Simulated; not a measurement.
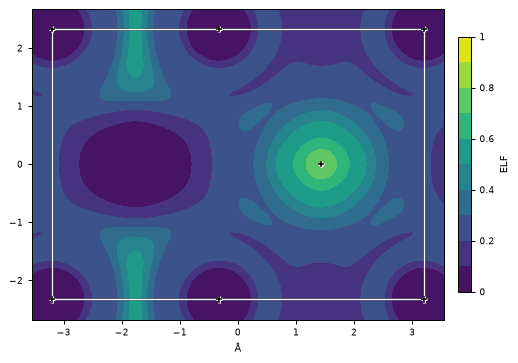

The ELF on a plane through atoms (crosses mark nuclei in the plane).

Theory: DFT r2SCAN, scalar-relativistic, plane waves, PAW.

Candidates:
A. In2Au, a = 3.29 Å, b = 3.29 Å, c = 6.40 Å, α = 90.00°, β = 90.00°, γ = 90.00°. Space group P4/mmm; computed without spin polarisation.
B. YTiGe, a = 4.06 Å, b = 4.06 Å, c = 7.66 Å, α = 90.00°, β = 90.00°, γ = 90.00°. Space group P4/nmm; computed without spin polarisation.
C. HfOs, a = 3.24 Å, b = 3.24 Å, c = 3.24 Å, α = 90.00°, β = 90.00°, γ = 90.00°. Space group Pm-3m; computed without spin polarisation.

Which candidate gave the map?

Candidate A: In2Au on the (110) plane of the conventional cell, which holds In and Au. In–In (2.87 Å): the ELF reaches about 0.55 near the midpoint. In–Au (2.92 Å): the ELF is about 0.30 at the midpoint: no localised pair shows between them.

Of two of the runs behind this (r2SCAN cell relaxation; inputs of 3 to 6 atoms), the shorter needed 3.9 min of wall time and the longer 4.3 min, on one thread of Arm Neoverse V1 or Arm Neoverse V2. The hosts were shared, so the times are rough. The program was a development build.
